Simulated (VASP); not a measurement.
**ZnCl2: band-structure calculation**

ZnCl2 (Fdd2, 6 atoms in the cell), computed with DFT, PBE, plane waves, PAW (VASP 6.6.1).

The structure derives from an entry of the Crystallography Open Database. The geometry comes from this level: r2SCAN (a point of a series of strains). It belongs to a series of runs on one base structure; here: shear_xy strain +3.5%.

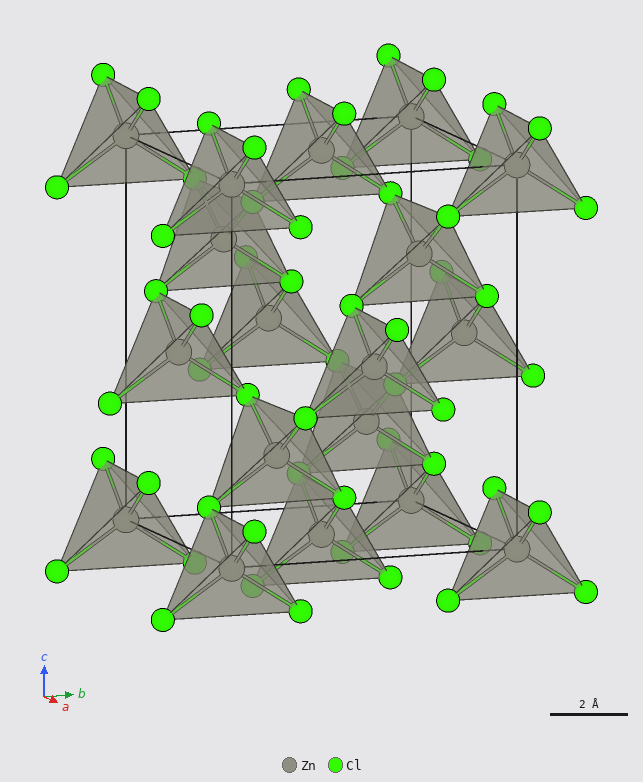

**Figure 1.** The input geometry (polyhedral view of the cell 4 times as large as that of the calculation, set on its symmetry axes, seen slightly off an axis; polyhedra are completed across the faces of the cell).

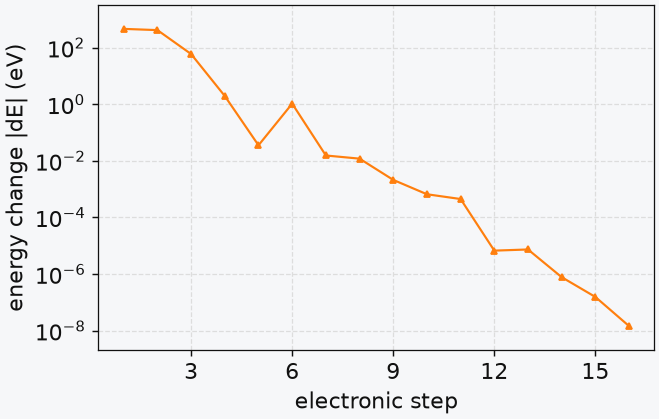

**Figure 2.** Convergence of the self-consistent field: energy change |dE| against the electronic step. It takes 16 electronic steps. The density is held fixed in the first few steps, and dE rises again when its update begins.

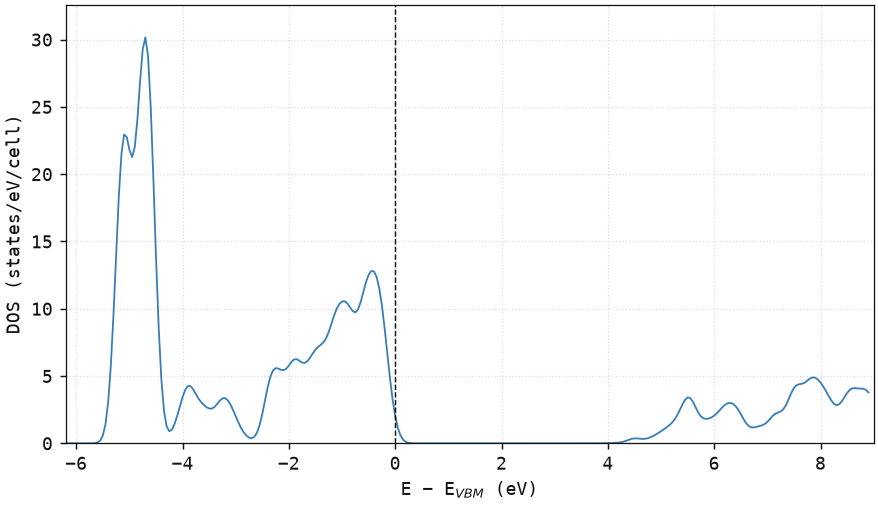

**Figure 3.** Density of states (the curve is built from the levels of the k mesh with Gaussians 0.3 eV wide, which also blur the band edges), with energies from the valence-band top. There is a gap of 4.14 eV on the k-point mesh. Small ripples come from the finite k-point mesh.

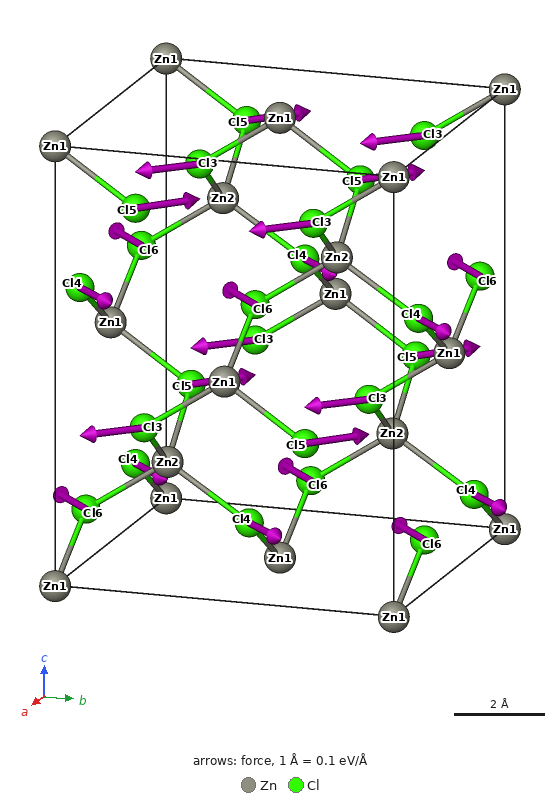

**Figure 4.** Forces on the atoms as pink arrows (ball-and-stick view of the cell 4 times as large as that of the calculation, set on its symmetry axes, seen slightly off an axis; atoms are numbered from 1 in the order of the input); the smallest are left out. The largest act on all 4 Cl atoms (0.16 eV/Å). The geometry is not a stationary point of this energy.

These pictures come from the run below.

**INCAR**
```
ENCUT = 520.000000
SIGMA = 0.020000
EDIFF = 1.00e-07
GGA = PE
PREC = Accurate
IBRION = -1
ISIF = 2
ISMEAR = -1
NBANDS = 35
NELM = 120
NSW = 0
LASPH = .TRUE.
LCHARG = .FALSE.
LWAVE = .FALSE.
LREAL = .FALSE.
```

**KPOINTS**
```
KPOINTS created by Atomic Simulation Environment
0
Gamma
6 6 6
0 0 0
```

**KPOINTS_OPT**
```
special points
9
Reciprocal
0.0000000000 0.0000000000 0.0000000000 1
0.0000000000 0.0000000000 0.5000000000 1
0.2500000000 0.2500000000 0.2500000000 1
0.0000000000 0.5000000000 0.0000000000 1
0.5000000000 0.5000000000 -0.5000000000 1
0.3241006707 0.6758993293 -0.3241006707 1
-0.3241006707 0.3241006707 0.3241006707 1
-0.1482013415 0.1482013415 0.5000000000 1
0.5000000000 0.5000000000 -0.1482013415 1
```

**POSCAR**
```
Zn Cl
 1.0000000000000000
    -2.7156141288000000    2.7156141288000000    5.0760762344000003
     2.7156141288000000   -2.7156141288000000    5.0760762344000003
     2.8115097276999998    2.8115097276999998   -5.0760762344000003
 Zn  Cl
   2   4
Cartesian
 -0.0000000000000000 -0.0000000000000000  0.0143487220533090
  0.0479477994500003  2.7635619282500001  2.5523868392533084
  1.3129827655047335  1.3777526503227635  1.2618446975733459
 -1.3298048508727631  1.4505791627452664  3.7998828147733463
  1.4985269621952662  1.4337570773772370  6.3379209319733478
  1.3298048508727636 -1.4505791627452669  3.7998828147733463
```

Launched with:
```bash
mpirun -np 1 vasp_std
```

**OSZICAR**
```
N       E                     dE             d eps       ncg     rms          rms(c)
DAV:   1     0.463219421617E+03    0.46322E+03   -0.23693E+04  3220   0.155E+03
DAV:   2     0.442409360226E+02   -0.41898E+03   -0.39745E+03  3692   0.361E+02
DAV:   3    -0.154955264958E+02   -0.59736E+02   -0.59258E+02  3496   0.140E+02
DAV:   4    -0.174572742291E+02   -0.19617E+01   -0.19550E+01  4045   0.286E+01
DAV:   5    -0.174929424091E+02   -0.35668E-01   -0.35653E-01  3904   0.376E+00    0.105E+01
DAV:   6    -0.164366008995E+02    0.10563E+01   -0.15103E+00  5161   0.448E+01    0.822E+00
DAV:   7    -0.164210714085E+02    0.15529E-01   -0.19553E+00  4056   0.768E+00    0.365E+00
DAV:   8    -0.164090534825E+02    0.12018E-01   -0.26717E-01  4277   0.768E+00    0.108E+00
DAV:   9    -0.164069211532E+02    0.21323E-02   -0.42275E-02  4264   0.526E+00    0.199E-01
DAV:  10    -0.164075839627E+02   -0.66281E-03   -0.80869E-03  3797   0.109E+00    0.945E-02
DAV:  11    -0.164080333337E+02   -0.44937E-03   -0.13584E-03  4840   0.449E-01    0.484E-02
DAV:  12    -0.164080265902E+02    0.67435E-05   -0.77042E-04  4316   0.471E-01    0.325E-02
DAV:  13    -0.164080340034E+02   -0.74132E-05   -0.74090E-05  3869   0.143E-01    0.811E-03
DAV:  14    -0.164080347815E+02   -0.77813E-06   -0.16511E-05  3892   0.335E-02    0.646E-03
DAV:  15    -0.164080349372E+02   -0.15569E-06   -0.19682E-06  3770   0.745E-03    0.224E-03
DAV:  16    -0.164080349227E+02    0.14548E-07   -0.26624E-07  3469   0.124E-02
   1 F= -.16408035E+02 E0= -.16408035E+02  d E =-.140059E-10
       N       E                     dE             ncg
DAV:   1     0.673700962938E+04   -0.84686E+04      630
DAV:   2     0.303873431020E+04   -0.36983E+04      702
DAV:   3     0.250147951093E+04   -0.53725E+03      705
DAV:   4     0.248402077004E+04   -0.17459E+02      801
DAV:   5     0.248372034175E+04   -0.30043E+00      764
DAV:   6     0.248371142459E+04   -0.89172E-02      761
DAV:   7     0.248371107963E+04   -0.34495E-03      844
DAV:   8     0.248371107003E+04   -0.96008E-05      745
DAV:   9     0.248371106962E+04   -0.40611E-06      684
DAV:  10     0.248371106961E+04   -0.16395E-07      553
```

**Parts of OUTCAR**
```
k-points           NKPTS =     46   k-points in BZ     NKDIM =     46   number of bands    NBANDS=     35

   NELECT =      52.0000    total number of electrons

   dimension x,y,z NGX =    48 NGY =   48 NGZ =   48
   dimension x,y,z NGXF=    96 NGYF=   96 NGZF=   96

  energy-cutoff  :      520.00
  volume of cell :      155.02
      direct lattice vectors                 reciprocal lattice vectors
    -2.715614129  2.715614129  5.076076234    -0.003140010  0.180980405  0.098501279
     2.715614129 -2.715614129  5.076076234     0.180980405 -0.003140010  0.098501279
     2.811509728  2.811509728 -5.076076234     0.177840395  0.177840395  0.000000000

 k-points in reciprocal lattice and weights: KPOINTS created by Atomic Simulation Env
   0.00000000  0.00000000  0.00000000       0.005
   0.16666667  0.00000000  0.00000000       0.037
   0.33333333  0.00000000  0.00000000       0.037
   0.50000000 -0.00000000  0.00000000       0.019
   0.16666667  0.16666667  0.00000000       0.019
   0.33333333  0.16666667 -0.00000000       0.037
   0.50000000  0.16666667  0.00000000       0.037
  -0.33333333  0.16666667 -0.00000000       0.037
  -0.16666667  0.16666667  0.00000000       0.009
   0.33333333  0.33333333  0.00000000       0.019
   0.50000000  0.33333333  0.00000000       0.037
  -0.33333333  0.33333333  0.00000000       0.009
   0.50000000  0.50000000  0.00000000       0.005
   0.00000000  0.00000000  0.16666667       0.009
   0.16666667  0.00000000  0.16666667       0.037
   0.33333333  0.00000000  0.16666667       0.037
   0.50000000 -0.00000000  0.16666667       0.037
  -0.33333333 -0.00000000  0.16666667       0.019
   0.16666667  0.16666667  0.16666667       0.019
   0.33333333  0.16666667  0.16666667       0.037
   0.50000000  0.16666667  0.16666667       0.019
  -0.16666667  0.16666667  0.16666667       0.019
   0.33333333  0.33333333  0.16666667       0.009
  -0.33333333  0.33333333  0.16666667       0.019
  -0.16666667  0.33333333  0.16666667       0.037
   0.50000000  0.50000000  0.16666667       0.009
  -0.33333333  0.50000000  0.16666667       0.037
  -0.16666667  0.50000000  0.16666667       0.037
  -0.33333333 -0.33333333  0.16666667       0.019
  -0.16666667 -0.33333333  0.16666667       0.037
  -0.16666667 -0.16666667  0.16666667       0.009
   0.00000000  0.00000000  0.33333333       0.009
   0.16666667  0.00000000  0.33333333       0.037
   0.33333333  0.00000000  0.33333333       0.019
   0.16666667  0.16666667  0.33333333       0.009
  -0.16666667  0.16666667  0.33333333       0.019
  -0.33333333  0.33333333  0.33333333       0.019
  -0.16666667  0.33333333  0.33333333       0.037
   0.50000000  0.50000000  0.33333333       0.009
  -0.33333333  0.50000000  0.33333333       0.037
  -0.16666667  0.50000000  0.33333333       0.019
  -0.33333333 -0.33333333  0.33333333       0.009
   0.00000000  0.00000000  0.50000000       0.005
  -0.16666667  0.16666667  0.50000000       0.009
  -0.33333333  0.33333333  0.50000000       0.009
   0.50000000  0.50000000  0.50000000       0.005

 E-fermi :  -0.7444

 k-point     1 :       0.0000    0.0000    0.0000
  band No.  band energies     occupation
      1     -15.0607      2.00000
      2     -14.4259      2.00000
      3     -14.4195      2.00000
      4     -14.3589      2.00000
      5      -6.3807      2.00000
      6      -6.2470      2.00000
      7      -6.2437      2.00000
      8      -6.1001      2.00000
      9      -5.9839      2.00000
     10      -5.8480      2.00000
     11      -5.7730      2.00000
     12      -5.7693      2.00000
     13      -5.7625      2.00000
     14      -5.7002      2.00000
     15      -5.3852      2.00000
     16      -3.7856      2.00000
     17      -3.3877      2.00000
     18      -3.3803      2.00000
     19      -2.9741      2.00000
     20      -2.8892      2.00000
     21      -2.3660      2.00000
     22      -2.1840      2.00000
     23      -2.0713      2.00000
     24      -1.2367      2.00000
     25      -1.1835      2.00000
     26      -1.1456      2.00000
     27       2.9902      0.00000
     28       5.3216      0.00000
     29       5.4949      0.00000
     30       6.9491      0.00000
     31       7.0659      0.00000
     32       8.2195      0.00000
     33       8.3177      0.00000
     34       8.5753      0.00000
     35       8.9244      0.00000

 k-point     2 :       0.1667    0.0000    0.0000
  band No.  band energies     occupation
      1     -15.0167      2.00000
      2     -14.4480      2.00000
      3     -14.4325      2.00000
      4     -14.3738      2.00000
      5      -6.3764      2.00000
      6      -6.2522      2.00000
      7      -6.2427      2.00000
      8      -6.1079      2.00000
      9      -5.9796      2.00000
     10      -5.8724      2.00000
     11      -5.8202      2.00000
     12      -5.7760      2.00000
     13      -5.7624      2.00000
     14      -5.7122      2.00000
     15      -5.2752      2.00000
     16      -3.9950      2.00000
     17      -3.4708      2.00000
     18      -3.1782      2.00000
     19      -2.8905      2.00000
     20      -2.7973      2.00000
     21      -2.3206      2.00000
     22      -2.1113      2.00000
     23      -2.0051      2.00000
     24      -1.4724      2.00000
     25      -1.2796      2.00000
     26      -1.2028      2.00000
     27       3.3305      0.00000
     28       5.3809      0.00000
     29       5.7039      0.00000
     30       6.7993      0.00000
     31       6.9252      0.00000
     32       7.7574      0.00000
     33       8.5015      0.00000
     34       8.7226      0.00000
     35       9.0717      0.00000

 k-point     3 :       0.3333    0.0000    0.0000
  band No.  band energies     occupation
      1     -14.9033      2.00000
      2     -14.5316      2.00000
      3     -14.4447      2.00000
      4     -14.4037      2.00000
      5      -6.3603      2.00000
      6      -6.2682      2.00000
      7      -6.2366      2.00000
      8      -6.1497      2.00000
      9      -5.9859      2.00000
     10      -5.9049      2.00000
     11      -5.8677      2.00000
     12      -5.7823      2.00000
     13      -5.7713      2.00000
     14      -5.7081      2.00000
     15      -5.1103      2.00000
     16      -4.1834      2.00000
     17      -3.5266      2.00000
     18      -3.0133      2.00000
     19      -2.7803      2.00000
     20      -2.6045      2.00000
     21      -2.3030      2.00000
     22      -2.0371      2.00000
     23      -1.9507      2.00000
     24      -1.7396      2.00000
     25      -1.4329      2.00000
     26      -1.3254      2.00000
     27       4.0050      0.00000
     28       5.3313      0.00000
     29       6.3457      0.00000
     30       6.4434      0.00000
     31       6.9201      0.00000
     32       7.7550      0.00000
     33       8.3549      0.00000
     34       8.7028      0.00000
     35       9.0988      0.00000

 k-point     4 :       0.5000   -0.0000    0.0000
  band No.  band energies     occupation
      1     -14.8102      2.00000
      2     -14.6123      2.00000
      3     -14.4437      2.00000
      4     -14.4234      2.00000
      5      -6.3428      2.00000
      6      -6.2829      2.00000
      7      -6.2293      2.00000
      8      -6.1915      2.00000
      9      -5.9735      2.00000
     10      -5.9444      2.00000
     11      -5.8478      2.00000
     12      -5.7871      2.00000
     13      -5.7805      2.00000
     14      -5.7112      2.00000
     15      -5.0408      2.00000
     16      -4.2275      2.00000
     17      -3.5313      2.00000
     18      -3.0008      2.00000
     19      -2.6082      2.00000
     20      -2.5732      2.00000
     21      -2.3876      2.00000
     22      -2.2011      2.00000
     23      -1.7561      2.00000
     24      -1.6987      2.00000
     25      -1.5235      2.00000
     26      -1.4576      2.00000
     27       4.4068      0.00000
     28       5.2618      0.00000
     29       6.2375      0.00000
     30       6.9302      0.00000
     31       7.0590      0.00000
     32       7.7826      0.00000
     33       8.0494      0.00000
     34       8.4841      0.00000
     35       9.1007      0.00000

 k-point     5 :       0.1667    0.1667    0.0000
  band No.  band energies     occupation
      1     -14.9592      2.00000
      2     -14.4684      2.00000
      3     -14.4424      2.00000
      4     -14.4080      2.00000
      5      -6.3701      2.00000
      6      -6.2501      2.00000
      7      -6.2418      2.00000
      8      -6.1320      2.00000
      9      -5.9930      2.00000
     10      -5.9115      2.00000
     11      -5.8457      2.00000
     12      -5.7977      2.00000
     13      -5.7457      2.00000
     14      -5.7374      2.00000
     15      -5.1441      2.00000
     16      -4.1890      2.00000
     17      -3.3973      2.00000
     18      -3.1363      2.00000
     19      -2.8263      2.00000
     20      -2.6271      2.00000
     21      -2.2553      2.00000
     22      -2.0625      2.00000
     23      -2.0054      2.00000
     24      -1.6876      2.00000
     25      -1.3017      2.00000
     26      -1.2480      2.00000
     27       3.6718      0.00000
     28       5.2697      0.00000
     29       5.9892      0.00000
     30       6.4402      0.00000
     31       6.6839      0.00000
     32       7.6484      0.00000
     33       8.6597      0.00000
     34       8.7481      0.00000
     35       9.1627      0.00000

 [... the levels of 40 k-points are left out ...]

 k-point    46 :       0.5000    0.5000    0.5000
  band No.  band energies     occupation
      1     -14.7216      2.00000
      2     -14.7216      2.00000
      3     -14.4282      2.00000
      4     -14.4282      2.00000
      5      -6.3425      2.00000
      6      -6.3425      2.00000
      7      -6.2105      2.00000
      8      -6.2105      2.00000
      9      -6.0355      2.00000
     10      -6.0355      2.00000
     11      -5.8978      2.00000
     12      -5.8978      2.00000
     13      -5.7543      2.00000
     14      -5.7543      2.00000
     15      -4.4857      2.00000
     16      -4.4857      2.00000
     17      -2.8816      2.00000
     18      -2.8816      2.00000
     19      -2.4445      2.00000
     20      -2.4445      2.00000
     21      -2.1851      2.00000
     22      -2.1851      2.00000
     23      -2.0200      2.00000
     24      -2.0200      2.00000
     25      -1.6029      2.00000
     26      -1.6029      2.00000
     27       4.6799      0.00000
     28       4.6799      0.00000
     29       5.2958      0.00000
     30       5.2958      0.00000
     31       6.4110      0.00000
     32       6.4110      0.00000
     33       8.7120      0.00000
     34       8.7120      0.00000
     35      10.0678      0.00000

  Total        1.6961113      1.6961113      1.6081989     -0.1860731      0.0000000      0.0000000
  in kB       17.5294848     17.5294848     16.6209016     -1.9230842      0.0000000      0.0000000
  external PRESSURE =      17.2266237 kB  Pullay stress =       0.0000000 kB

 POSITION                                       TOTAL-FORCE (eV/Angst)
 -----------------------------------------------------------------------------------
      0.00000      0.00000      0.01435        -0.000000     -0.000000      0.003324
      0.04795      2.76356      2.55239        -0.000000     -0.000000      0.003324
      1.31298      1.37775      1.26184         0.161582     -0.001296     -0.001662
     -1.32980      1.45058      3.79988         0.001296     -0.161582     -0.001662
      1.49853      1.43376      6.33792        -0.161582      0.001296     -0.001662
      4.14131      1.36093     -1.27619        -0.001296      0.161582     -0.001662
 -----------------------------------------------------------------------------------
    total drift:                               -0.000001     -0.000001      0.001830

  FREE ENERGIE OF THE ION-ELECTRON SYSTEM (eV)
  ---------------------------------------------------
  free  energy   TOTEN  =       -16.4080349227 eV

  energy  without entropy=      -16.4080349227  energy(sigma->0) =      -16.40803492
```

**Results in brief**

```tsv
quantity	value
outcome	converged
space group (tolerance 0.01 Å)	Fdd2 (43)
electrons treated	52
free energy	−16.4080 eV
Fermi energy	−0.744 eV
band gap	4.14 eV
pressure	1.72 GPa
largest force (length of the vector)	0.162 eV/Å
hardware	1 CPU thread, shared host
wall time	6 min
peak memory	0.56 GiB
```

Hardware: one MPI rank of Intel Xeon Platinum 8488C. The machine was shared with other jobs.
